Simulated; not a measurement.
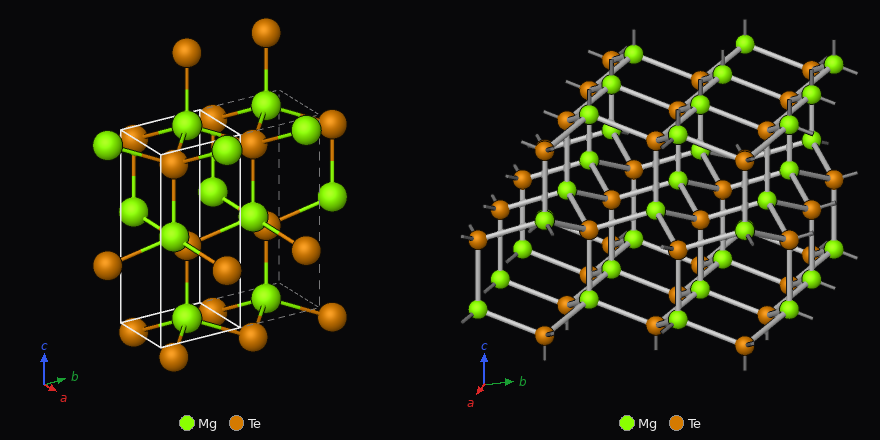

Left: the structure. Right: its underlying net. Nodes are coloured by element. Edges to nodes outside the piece are drawn as stubs.

The compound is MgTe (space group P6_3mc, No. 186), taken as the geometry relaxed with DFT PBE, scalar-relativistic, plane waves, PAW.

Bonds are taken as Mg–Te below 3.2 Å. Simplification: prune 0- and 1-connected atoms, fold 2-connected ones into links.

The result is a uninodal 4-connected, three-periodic net: Mg and Te are 4-connected nodes. It is the lon net, known from lonsdaleite, wurtzite and tridymite. It is a single net, without interpenetration.

```csv
node,links,point symbol,coordination sequence
Mg and Te,4,6⁶,4 12 25 44 67 96 130 170
```

Timing: a run of the PBE cell relaxation behind this (4 atoms in its input) took 67 s of wall time on one thread of Arm Neoverse V1, with a peak memory of 0.42 GiB. The host was shared, and the program was a development build.
